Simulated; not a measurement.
Na2Te: several calculations on one system

**1. Relaxation**

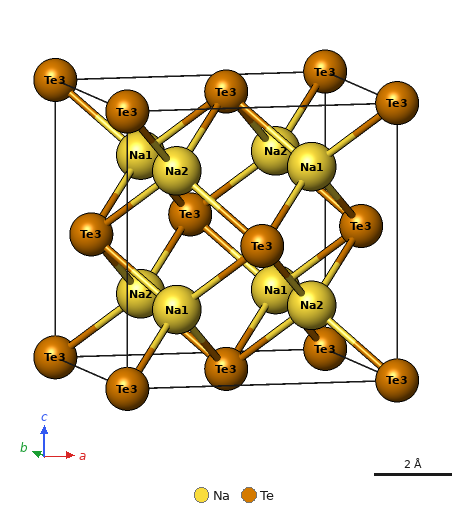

Starting structure of a crystal of Na₂Te (set up in Fm-3m). A ball-and-stick model of the conventional cell (4 times the calculation's cell), seen slightly off an axis. Lengths and directions refer to the drawn axes.

Case: relaxed at -3 GPa.

The calculation used DFT r2SCAN, scalar-relativistic, plane waves, PAW.

Input
```yaml
crystal:
  lattice:
    - [0.0, 3.6737760928, 3.6737760928]
    - [3.6737760928, 0.0, 3.6737760928]
    - [3.6737760928, 3.6737760928, 0.0]
  atoms:
    - { symbol: Na, position: [0.25, 0.25, 0.25] }
    - { symbol: Na, position: [0.75, 0.75, 0.75] }
    - { symbol: Te, position: [0.0, 0.0, 0.0] }
basis:
  ecutwfc: 500
kpoints:
  mp_grid: { grid: [6, 6, 6] }
hamiltonian:
  xc: r2scan
scf:
  occupations: { method: gaussian, width: 0.02 }
output:
  forces: true
  stress: true
  eigenvalues: true
  write_density: true
  write_potential: true
  elf: true
  volumetric_format: npy
relax:
  adjacent_minimum: "off"
  f_tol: 0.008
  max_steps: 50
  cell: { stress_tol: 0.08, p_target: -3.0 }
```

Command:
```bash
dft run input.yaml --threads 1 --pin off --max-ram 2560MiB --backend cpu --events-out ev --progress --plain --runs-dir out
```

**Where does the relaxation end?**

No atom moves by more than 0.005 Å relative to the cell. The drawn cell changes as follows: a = b = c 7.348 → 7.887 Å (+7.3 %); the volume changes by +23.7 %. Among the contacts that change: Na1–Te3 3.182 → 3.415 Å. The space group stays Fm-3m (No. 225). After 4 accepted moves (5 points after the start) the energy has risen by 98.7 meV per atom. With the target pressure of -3 GPa, the enthalpy E + pV changes by −47.9 meV per atom. All forces vanish by symmetry, so only the cell relaxes. The pressure goes from −0.55 to −2.98 GPa. The SCF was repeated once at an unchanged geometry on a basis and grid sized afresh for the cell, which shifted the energy by 1.0 meV per atom at most. The run took 38 s on 1 thread of Arm Neoverse V1, on a shared host, peak memory 0.76 GiB.

The end point in the same view:

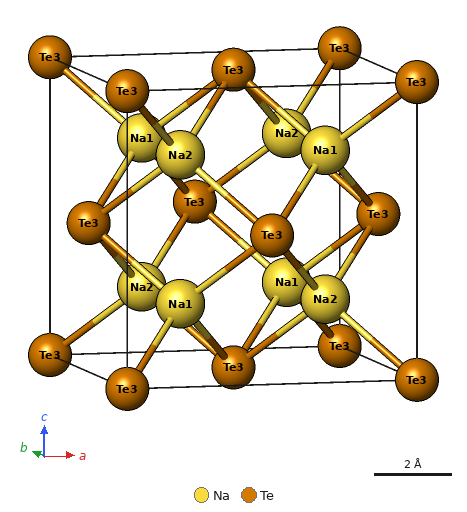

**2. Relaxation**

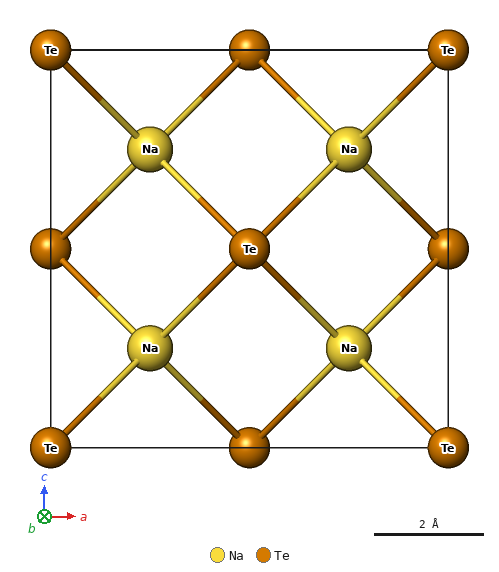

Starting structure of solid Na2Te (set up in Fm-3m). Style: ball-and-stick. Shown: the conventional cell (4 times the calculation's cell), along the b axis. Lengths and directions refer to the drawn axes.

Computed with DFT r2SCAN, scalar-relativistic, plane waves, PAW.

The input:
```yaml
crystal:
  lattice:
    - [0.0, 3.657, 3.657]
    - [3.657, 0.0, 3.657]
    - [3.657, 3.657, 0.0]
  atoms:
    - { symbol: Na, position: [0.25, 0.25, 0.25] }
    - { symbol: Na, position: [0.75, 0.75, 0.75] }
    - { symbol: Te, position: [0.0, 0.0, 0.0] }
basis:
  ecutwfc: 500
kpoints:
  mp_grid: { grid: [6, 6, 6] }
hamiltonian:
  xc: r2scan
scf:
  occupations: { method: gaussian, width: 0.02 }
output:
  forces: true
  stress: true
  eigenvalues: true
relax:
  adjacent_minimum: "off"
  f_tol: 0.005
  max_steps: 80
  cell: { stress_tol: 0.05 }
```

Run as
```bash
dft run input.yaml --threads 1 --pin off --max-ram 2560MiB --backend cpu --events-out ev --progress --plain --runs-dir out
```

> Predict the outcome.

No atom moves by more than 0.005 Å relative to the cell. The drawn cell changes as follows: a = b = c 7.314 → 7.279 Å (−0.5 %); the volume changes by −1.4 %. Near-neighbour distances that change, for instance: Na1–Te3 3.167 → 3.152 Å. The space group stays Fm-3m (No. 225). The energy falls by 0.4 meV per atom in 2 accepted moves (3 points after the start). All forces vanish by symmetry, so only the cell relaxes. The pressure goes from −0.29 to 0.00 GPa. The SCF was repeated once at an unchanged geometry on a basis and grid sized afresh for the cell, which shifted the energy by less than 0.05 meV per atom at most.

**3. Series**

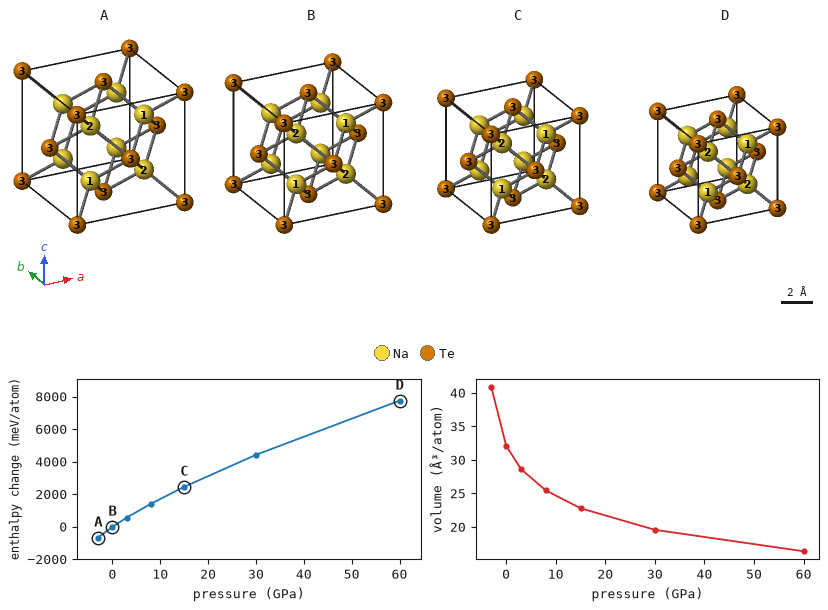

Members of a series of calculations on crystalline Na2Te (set up in Fm-3m), marked on the first curve. A ball-and-stick model of the conventional cell (4 times the calculation's cell), seen from a free direction. Lengths and directions refer to the drawn axes.

Method: DFT r2SCAN, scalar-relativistic, plane waves, PAW. Set-up: plane-wave cutoff 500 eV; occupations gaussian; smearing width 0.02 eV; no spin polarisation. The k-mesh is chosen for each cell (6×6×6, 8×8×8).

Describe the series.

Answer. The structure is relaxed at several pressures. A (pressure −3.0 GPa): enthalpy change −665 meV/atom, volume 40.89 Å³ per atom. B (pressure 0.0 GPa): enthalpy change 0.0 meV/atom, volume 32.13 Å³ per atom. C (pressure 15.0 GPa): enthalpy change 2455 meV/atom, volume 22.80 Å³ per atom. D (pressure 60.0 GPa): enthalpy change 7750 meV/atom, volume 16.38 Å³ per atom. The rest compares A with D. Cell: a = b = c 7.887 → 5.814 Å (−26.3 %). Volume −59.9 %. Near-neighbour distances before and after: Na–Te 3.415 → 2.518 Å.
